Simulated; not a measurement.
**Band-structure calculation of TiPbO$_{3}$ (part 1 of 2)**

System: TiPbO$_{3}$ (P4mm, 5 atoms in the cell).
Method: DFT, PBE0, plane waves, PAW, no spin polarisation.

The structure derives from an entry of the Crystallography Open Database. The geometry comes from this level: r2SCAN. Figures and captions count atoms from 1; the log counts them from 0 in places.

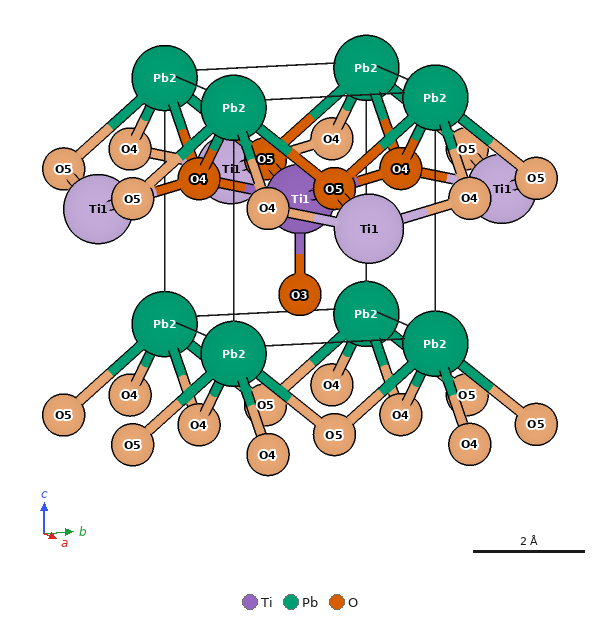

Figure 1. The structure (ball-and-stick view of the cell of the calculation, seen slightly off an axis; neighbours outside the cell are drawn fainter; atoms are numbered from 1 in the order of the input). Near neighbours in the crystal (not all of them lie inside the picture): Ti has 5 O at 1.74 to 1.98 Å; Pb has 4 O at 2.48 Å; O has 1 Ti at 1.74 Å; O has 2 Pb at 2.48 Å and 2 Ti at 1.98 Å.

## Input file
```yaml
crystal:
  lattice:
    - [3.8425770129, 0.0, 0.0]
    - [0.0, 3.8425770129, 0.0]
    - [0.0, 0.0, 4.4828908937]
  atoms:
    - { symbol: Ti, position: [0.5, 0.5, 0.522514195] }
    - { symbol: Pb, position: [0.0, 0.0, -0.0259548945] }
    - { symbol: O, position: [0.5, 0.5, 0.1340982035] }
    - { symbol: O, position: [0.5, 0.0, 0.625271248] }
    - { symbol: O, position: [0.0, 0.5, 0.625271248] }
kpoints:
  mp_grid: { grid: [4, 4, 4] }
  band_path:
    path:
      - [0.0, 0.0, 0.0]
      - [0.0, 0.5, 0.0]
      - [0.5, 0.5, 0.0]
      - [0.0, 0.0, 0.5]
      - [0.0, 0.5, 0.5]
      - [0.5, 0.5, 0.5]
      - [0.05, 0.05, 0.5]
    npoints: 1
hamiltonian:
  xc: pbe0
scf:
  occupations: { method: fixed }
  n_extra_bands: 5
output:
  forces: true
  stress: true
  eigenvalues: true
  write_density: true
  write_potential: true
  elf: true
  volumetric_format: npy
```

Machine: 4 threads of Arm Neoverse N1, 98 GiB of memory available, shared host.

Command:
```bash
dft run input.yaml --threads 4 --pin off --max-ram 7372MiB --backend cpu --events-out ev --progress --plain --runs-dir out
```

## Log
```
Warning: output.stress: scf.convergence.dr2_threshold = 1e-7 eV (the SCF's general default) is looser than the 5e-10 eV advised for a printed stress (1e-10 eV for each atom of the cell: 5). What an SCF threshold leaves in a stress goes as its square root, and in the free energy as the threshold itself, and one threshold admits the most on a small cell: of the crystals measured, under no hybrid functional and no lock of the moments, on runs that ended without the residual-converged pass, on stresses that held no estimate of that error, the worst erred by over 100 MPa in a component at 1e-7 eV an atom and by under 5 at 1e-10. Set scf.convergence.dr2_threshold to 5e-10 eV or tighter. The threshold is an SCF's pass mark: one that does not reach it within its budget of iterations ends unconverged, or closes short of it on a stop that the run arms, and scf.convergence.dr2_threshold's page says what that costs each kind of run
Warning: output.stress: scf.exx.energy_threshold = 1e-6 eV is looser than the 5e-8 eV advised for a stress under a hybrid functional (1e-8 eV for each atom of the cell: 5). Every SCF of the exchange loop can meet its threshold on dr2 while the loop round them stops early: no threshold on dr2 bounds what that leaves in the stress. Set scf.exx.energy_threshold to 5e-8 eV or tighter. The threshold is the loop's pass mark: a loop that does not reach it within its budget of cycles ends unconverged, and scf.exx.energy_threshold's page has the law
scf.n_extra_bands = 5 over 22 filled bands (N_el = 44.0): the run solves 27 bands
Engine: dft, aarch64-unknown-linux-gnu
Pseudopotentials: kind: paw
Pseudopotential: Ti, paw, valence charge 12, recommended cutoff 420 eV (normal), Ti.paw
Pseudopotential: Pb, paw, valence charge 14, recommended cutoff 420 eV (normal), Pb.paw
Pseudopotential: O, paw, valence charge 6, recommended cutoff 420 eV (normal), O.paw
Functional definition: PBE0
  parameter a = 0.25
  parameter kappa = 0.804
  parameter beta = 0.06672455060314922
  exchange = (1 - a)*pbe_x(kappa = kappa, mu = beta*pi^2/3) + a*exact_x
  correlation = pbe_c(beta = beta)
davidson cushion auto → on  (no smearing: the cushion is to keep the highest requested band from converging to the state above it; pin scf.eigensolver.cushion to override)
Crystal: 5 atoms, lattice volume = 66.192 Å³
Basis set: ecut = 420 eV, 1319 PW (Γ), exchange–correlation on 54×54×60 points (8 copies of the dense FFT grid, shifted against one another)
Bands: 27, of which v1, the nominal top of the filled ones, is band 22 counted from 1 (21 counted from 0)
Symmetry: 8 space group operations
Space group: P4mm (ITA 99), of the structure as read, at distance tolerance 4.0e-5 Å
k-points: 18 of 64 (time reversal used)
Non-local potential: Ti, projectors of the file, l = 0: 3, l = 1: 2, l = 2: 3, l = 3: 1
Non-local potential: Pb, projectors of the file, l = 0: 2, l = 1: 2, l = 2: 2, l = 3: 2
Non-local potential: O, projectors of the file, l = 0: 2, l = 1: 2, l = 2: 1
PAW form: soft (Blöchl's): semilocal exchange-correlation on the pseudo side does not see the compensation charge
PAW frozen core: Ti, regenerated for the run's functional, and the local potential with it (the file was generated under x = pbe(κ = 0.804, μ = 0.2195149727645171), c = pbe(β = 0.06672455060314922))
PAW frozen core: Pb, regenerated for the run's functional, and the local potential with it (the file was generated under x = pbe(κ = 0.804, μ = 0.2195149727645171), c = pbe(β = 0.06672455060314922))
PAW frozen core: O, regenerated for the run's functional, and the local potential with it (the file was generated under x = pbe(κ = 0.804, μ = 0.2195149727645171), c = pbe(β = 0.06672455060314922))
PAW one-centre angular grid: Ti, 590 points (default); XC on 64 Gauss nodes
PAW one-centre angular grid: Pb, 590 points (default); XC on 64 Gauss nodes
PAW one-centre angular grid: O, 110 points (default); XC on 64 Gauss nodes
Initial density: superposition of atomic densities (neutral atoms: chi_scale 0, normalization atom), corrected by the library's trained network
Initial wavefunctions: pseudopotential atomic-orbital guess
Functional: x = pbe(κ = 0.804, μ = 0.2195149727645171), c = pbe(β = 0.06672455060314922), warm-up for x = 0.75 pbe(κ = 0.804, μ = 0.2195149727645171) + 0.25 exact, c = pbe(β = 0.06672455060314922)
SCF iter   1: F=—  HF=-16112.516407 eV  |F-HF|=—  |Δ(HF+E_count)|=         —  Δρ=2.15e-3  dr2=1.96e-3  ethr=1.77e-3  ⟨swp⟩=5.3  Hψ=2092  notcnv=0
preconditioner: auto → none  [insulator: Δε(μ)=1.853 eV  Ē_g=12.774 eV  n_scr=18 (ndim 8)  ℏωp=27.4 eV  f_vac=0.004]
SCF iter   2: F=—  HF=-16112.518901 eV  |F-HF|=—  |Δ(HF+E_count)|=   2.49e-3  Δρ=1.01e-3  dr2=4.37e-4  ethr=4.46e-6  ⟨swp⟩=5.1  Hψ=1911  notcnv=0  defer=1
SCF iter   3: F=-16112.518896 eV  HF=-16112.519044 eV  |F-HF|=1.48e-4  |Δ(HF+E_count)|=   1.43e-4  Δρ=8.09e-4  dr2=3.17e-4  ethr=9.93e-7  ⟨swp⟩=4.0  Hψ=1306  notcnv=0
SCF 1 stopped early in 3 iterations: F = -16112.518896 eV  dr2 = 3.17e-4
  greatest PAW one-centre occupation: 0.999 electrons in one spin orbital (limit 2), on the Ti atom at site 0 (counted from 0), in its partial waves of l = 0
Initial density: handed on by an earlier stage of this run
Initial wavefunctions: those handed on with the density
Functional: x = 0.75 pbe(κ = 0.804, μ = 0.2195149727645171) + 0.25 exact, c = pbe(β = 0.06672455060314922)
Frozen-core exchange: fock
SCF iter   1: F=—  HF=-16112.559365 eV  |F-HF|=—  |Δ(HF+E_count)|=         —  Δρ=2.51e-2  dr2=6.15e-1  ethr=7.20e-6  ⟨swp⟩=7.7  Hψ=2582  notcnv=0
preconditioner: auto → none  [insulator: Δε(μ)=4.415 eV  Ē_g=16.303 eV  n_scr=18 (ndim 8)  ℏωp=27.4 eV  f_vac=0.004]
SCF iter   2: F=—  HF=-16112.510927 eV  |F-HF|=—  |Δ(HF+E_count)|=   4.84e-2  Δρ=2.68e-2  dr2=5.46e-1  ethr=7.20e-6  ⟨swp⟩=7.3  Hψ=2257  notcnv=0
SCF iter   3: F=—  HF=-16112.402437 eV  |F-HF|=—  |Δ(HF+E_count)|=   1.08e-1  Δρ=4.21e-3  dr2=1.62e-2  ethr=7.20e-6  ⟨swp⟩=5.2  Hψ=2000  notcnv=0
SCF iter   4: F=—  HF=-16112.438754 eV  |F-HF|=—  |Δ(HF+E_count)|=   3.63e-2  Δρ=3.82e-3  dr2=1.27e-2  ethr=7.20e-6  ⟨swp⟩=4.0  Hψ=1590  notcnv=0
iter 5 solved again at ethr=4.88e-7 eV; its pass at ethr=7.20e-6 eV (dr2=2.15e-4 eV) is discarded
SCF iter   5: F=—  HF=-16112.435397 eV  |F-HF|=—  |Δ(HF+E_count)|=   3.36e-3  Δρ=9.13e-4  dr2=3.24e-4  ethr=4.88e-7  ⟨swp⟩=2.3  Hψ=2559  notcnv=0
SCF iter   6: F=—  HF=-16112.436325 eV  |F-HF|=—  |Δ(HF+E_count)|=   9.29e-4  Δρ=8.55e-4  dr2=4.31e-4  ethr=4.88e-7  ⟨swp⟩=3.8  Hψ=1425  notcnv=0
SCF iter   7: F=-16112.436212 eV  HF=-16112.436213 eV  |F-HF|=2.71e-7  |Δ(HF+E_count)|=   1.13e-4  Δρ=9.60e-5  dr2=9.81e-6  ethr=4.88e-7  ⟨swp⟩=3.3  Hψ=1299  notcnv=0
SCF 2 stopped early in 7 iterations: F = -16112.436212 eV  dr2 = 9.81e-6
  Residual-converged pass: ⟨swp⟩=4.8  Hψ=1722  notcnv=0  max |occ|·‖R‖ = 6.7e-6 eV (tolerance 6.7e-6 eV)  dr2=9.91e-6  dr2_onsite=6.80e-7  max |Δocc| = 0.0e0
hybrid outer 1: dexx = +4.279e-2 eV, tail = 1.34e-4 eV
Frozen-core exchange: fock
SCF iter   1: F=—  HF=-16112.435465 eV  |F-HF|=—  |Δ(HF+E_count)|=         —  Δρ=1.98e-4  dr2=2.47e-5  ethr=1.52e-6  ⟨swp⟩=3.2  Hψ=1175  notcnv=0
preconditioner: auto → none  [insulator: Δε(μ)=3.788 eV  Ē_g=15.749 eV  n_scr=18 (ndim 8)  ℏωp=27.4 eV  f_vac=0.004]
SCF iter   2: F=—  HF=-16112.435461 eV  |F-HF|=—  |Δ(HF+E_count)|=   3.69e-6  Δρ=4.26e-5  dr2=9.19e-7  ethr=5.10e-8  ⟨swp⟩=4.0  Hψ=1491  notcnv=0
SCF iter   3: F=—  HF=-16112.435465 eV  |F-HF|=—  |Δ(HF+E_count)|=   3.26e-6  Δρ=3.09e-5  dr2=4.42e-7  ethr=9.19e-10  ⟨swp⟩=4.7  Hψ=1657  notcnv=0
SCF iter   4: F=—  HF=-16112.435465 eV  |F-HF|=—  |Δ(HF+E_count)|=   1.23e-7  Δρ=5.28e-6  dr2=1.76e-8  ethr=9.19e-10  ⟨swp⟩=3.6  Hψ=1250  notcnv=0
SCF iter   5: F=—  HF=-16112.435465 eV  |F-HF|=—  |Δ(HF+E_count)|=   1.10e-7  Δρ=4.74e-6  dr2=1.05e-8  ethr=1.49e-11  ⟨swp⟩=5.4  Hψ=1723  notcnv=0
SCF iter   6: F=—  HF=-16112.435465 eV  |F-HF|=—  |Δ(HF+E_count)|=   3.17e-9  Δρ=8.10e-7  dr2=1.57e-9  ethr=1.49e-11  ⟨swp⟩=3.1  Hψ=1252  notcnv=0
SCF iter   7: F=-16112.435465 eV  HF=-16112.435465 eV  |F-HF|=5.28e-10  |Δ(HF+E_count)|=   8.88e-9  Δρ=1.31e-6  dr2=8.51e-10  ethr=1.10e-12 (applied; sched 1.00e-12)  ⟨swp⟩=5.9  Hψ=1613  notcnv=0
SCF 3 converged in 7 iterations: F = -16112.435465 eV  dr2 = 8.51e-10
  Residual-converged pass: ⟨swp⟩=2.6  Hψ=977  notcnv=0  max |occ|·‖R‖ = 6.9e-7 eV (tolerance 7.0e-7 eV)  dr2=8.50e-10  dr2_onsite=7.09e-11  max |Δocc| = 0.0e0
hybrid outer 2: dexx = +4.042e-6 eV, tail = 6.20e-8 eV, Δε = 3.69e-3 eV (about 9.44e-5 eV left of the loop's levels), ΔF = 2.07e-2 eV/Å (tail 2.42e-3)
Frozen-core exchange: fock
SCF iter   1: F=—  HF=-16112.435465 eV  |F-HF|=—  |Δ(HF+E_count)|=         —  Δρ=4.32e-6  dr2=1.32e-8  ethr=7.05e-10  ⟨swp⟩=4.6  Hψ=1230  notcnv=0
preconditioner: auto → none  [insulator: Δε(μ)=3.785 eV  Ē_g=15.746 eV  n_scr=18 (ndim 8)  ℏωp=27.4 eV  f_vac=0.004]
SCF iter   2: F=-16112.435465 eV  HF=-16112.435465 eV  |F-HF|=2.75e-10  |Δ(HF+E_count)|=   2.47e-9  Δρ=1.22e-6  dr2=1.43e-9  ethr=2.31e-11  ⟨swp⟩=3.8  Hψ=1344  notcnv=0
SCF 4 converged in 2 iterations: F = -16112.435465 eV  dr2 = 1.43e-9
  Residual-converged pass: ⟨swp⟩=3.0  Hψ=1303  notcnv=0  max |occ|·‖R‖ = 7.7e-7 eV (tolerance 8.8e-7 eV)  dr2=1.43e-9  dr2_onsite=1.11e-10  max |Δocc| = 0.0e0
```

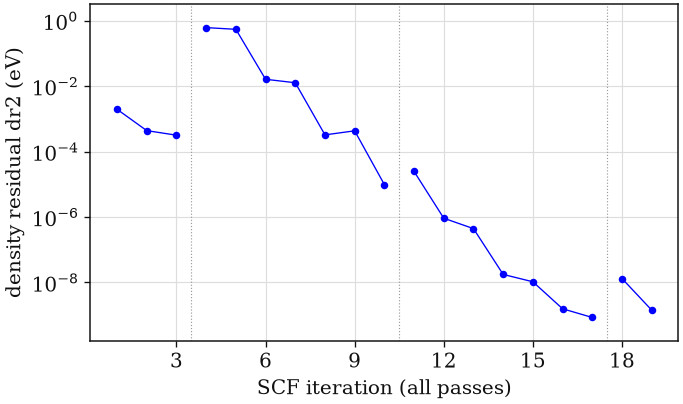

Figure 2. Convergence of the self-consistent field: density residual dr2 against the SCF iteration. The run starts with a semilocal functional; after that each stretch between dotted lines is one SCF of the hybrid functional between two exact rebuilds of the exchange operator by the outer loop. Early passes are stopped at a loose threshold. The passes take 3, 7, 7 and 2 iterations.

```
hybrid outer 3: dexx = +3.677e-9 eV, tail = 3.13e-9 eV, Δε = 1.39e-4 eV (about 3.69e-5 eV left of the loop's levels), ΔF = 1.60e-4 eV/Å (tail 5.48e-4)
the search or the solves at the SCF's close seem to have found levels that the self-consistency loop had missed (the run counts 1). By its estimate they hold under 1e-12 electrons; where the run keeps them, the occupations were computed again with them
NSCF: frozen V_eff on 7 k-points
hybrid SCF converged: 3 outer / 16 inner (+3 warm-up), last move |dexx| = 3.68e-9 eV, tail = 3.13e-9 eV
Stability not checked: this state was not tested for a lower state beside it, because the functional holds exact exchange (a hybrid, or Hartree-Fock), whose exchange loop this test does not read (fock_operator; see scf.lower_state_search)
Free energy (F): -16112.435465 eV
Frozen-core exchange: fock
Harris-Foulkes:  -16112.435465 eV  (|F-HF|=2.75e-10)
Internal energy: -16112.435465 eV  (E = F + TS)
E sigma→0 (E₀):  -16112.435465 eV
Fermi energy:    8.787323 eV
--- Per-component energies (eV) ---
  E_band       = -314.298719
  E_kinetic    = 1088.056746
  E_local      = -2841.493475  (includes V_loc(G=0)·N_el)
  E_nonlocal   = 491.703938
  E_hartree    = 1098.604219
  E_xc         = -418.404807
  E_vxc        = -417.447266  (∫ρ·V_xc dr)
  E_exx        = -147.423704  (= α·E_x^exact, valence–valence)
  E_paw        = -11899.281248  (= ΣΔE_a)
  E_vpaw       = -537.486964  (= ΣTr[D̂ρ^β])
  E_aug_tail   = 0.007470  (compensation charges beyond the density's cutoff)
  E_ewald      = -3484.329215
  E_core_change = 0.124612  (= ΣΔE_core)
  E_smearing   = -0.000000  (= −TS)
  E_closure    = 0.000000  (closes the sum)
  Σ components = -16112.435465   (vs F -16112.435465, Δ=0.00e0)
--- Forces (eV/Å), atoms counted from 1 ---
  atom   1  Ti    -0.00000000     0.00000000    -0.30844206
  atom   2  Pb    -0.00000000     0.00000000    -0.09284975
  atom   3  O     -0.00000000     0.00000000     0.48248319
  atom   4  O     -0.00000000     0.00000000    -0.04060377
  atom   5  O      0.00000000     0.00000000    -0.04060377
  max |Σ_I F_I| component: 1.62e-5 eV/Å
--- Stress (GPa, compression-positive) ---
       -1.151460       0.000000       0.000000
        0.000000      -1.151460       0.000000
        0.000000       0.000000      -1.678057
  P = ⅓ Tr σ = -1.3270 GPa (-13.270 kbar)
--- Band table (eV; the first three rows and the last of 18) ---
```

Timing: the PBE0 single point behind this (5 atoms in its input) took 76 s of wall time on 4 threads of Arm Neoverse N1. The machine was shared, so the time is rough. The program was a development build.
